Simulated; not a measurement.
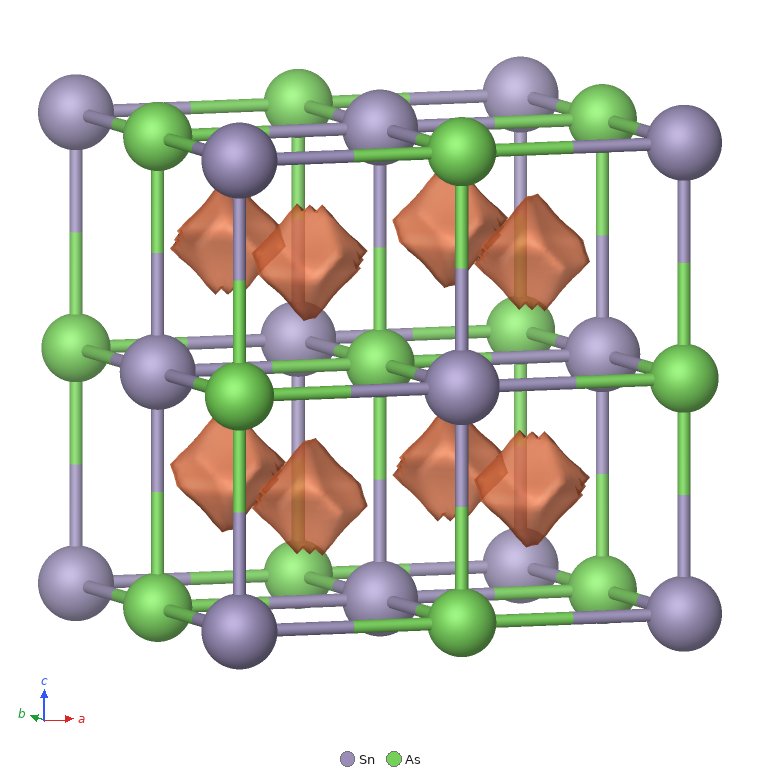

The orange surface encloses the points that the centre of a probe sphere of radius 0.75 Å can occupy in SnAs in space group Fm-3m, computed on a grid of about 0.12 Å (1×1×1 cells shown, view slightly off an axis; pale faces close the region where the box cuts it).

Hard-sphere model; covalent radii (Cordero): Sn 1.39 Å, As 1.19 Å.

Source of the atomic positions: the end point of a relaxation with the program, DFT PBE, scalar-relativistic, plane waves, PAW.

```cif
data_structure
_symmetry_space_group_name_H-M 'P 1'
_symmetry_Int_Tables_number 1
_cell_length_a 5.8032
_cell_length_b 5.8032
_cell_length_c 5.8032
_cell_angle_alpha 90.000
_cell_angle_beta 90.000
_cell_angle_gamma 90.000
_cell_volume 195.43
loop_
_atom_site_label
_atom_site_type_symbol
_atom_site_fract_x
_atom_site_fract_y
_atom_site_fract_z
_atom_site_occupancy
Sn1 Sn 0.00000 0.00000 0.00000 1
As1 As 0.50000 0.00000 0.00000 1
Sn2 Sn 0.00000 0.50000 0.50000 1
As2 As 0.50000 0.50000 0.50000 1
Sn3 Sn 0.50000 0.00000 0.50000 1
As3 As 0.00000 0.00000 0.50000 1
Sn4 Sn 0.50000 0.50000 0.00000 1
As4 As 0.00000 0.50000 0.00000 1
```

### Describe the connectivity of the accessible space.

They are isolated pockets that do not connect across cells.

### What share of the cell can the probe's centre reach?

About 3.1 % of the volume (6 Å³ of 195.4 Å³).

### Give the largest included and the largest free sphere.

The largest sphere that fits anywhere has a diameter of 2.25 Å; the largest that can travel through the crystal, about 1.3 Å.

### How does the connectivity change as the probe shrinks?

Below a radius of about 0.67 Å the space forms a three-dimensional network. These are grid estimates, good to about 0.05 Å.

The PBE cell relaxation behind this (2 atoms in its input) took 8.1 s of wall time on 2 threads of Intel Xeon Platinum 8375C (Ice Lake), with a peak memory of 0.42 GiB. The command was `dft run input.yaml --threads 2 --pin off --max-ram 5120MiB --backend cpu --events-out ev --progress --plain --runs-dir out`. The host was shared with other jobs. The program was a development build.
